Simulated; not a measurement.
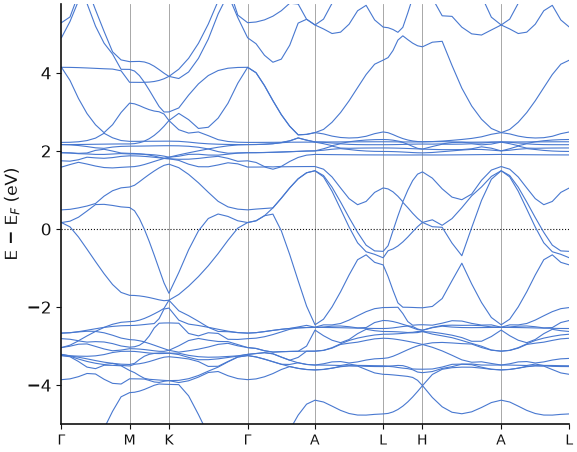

Band structure. Energies are counted from the Fermi level. The path runs straight from each named point to the next.

Question: Which of these calculations gave it?
A. ZrBr, space group R-3m, 4 atoms in the cell; PBE
B. Co, space group P6_3/mmc (No. 194), 2 atoms in the cell; LDA
C. SrVO₃, space group Pm-3m, 5 atoms in the cell; PBE
D. LaCu₂, space group P6/mmm, 3 atoms in the cell; PBE

Answer: D. A metal: 3 bands cross the Fermi level along this path. At H the nearest levels lie 2.02 eV below and 0.17 eV above the Fermi level. A hexagonal (primitive) lattice: the path Γ–M–K–Γ–A–L–H–A–L runs through the special points of its Brillouin zone.

DFT, PBE, all-electron PAW with datasets made for the crystal, scalar-relativistic, no spin polarisation, 9×9×9 k mesh, 300 eV cutoff, Fermi-Dirac smearing of 0.05 eV.

Time and hardware: 4 timed runs behind this (inputs of 2 to 5 atoms) needed 12 to 69 s of wall time each, on 1 to 2 threads (processor not recorded). The program was a development build.
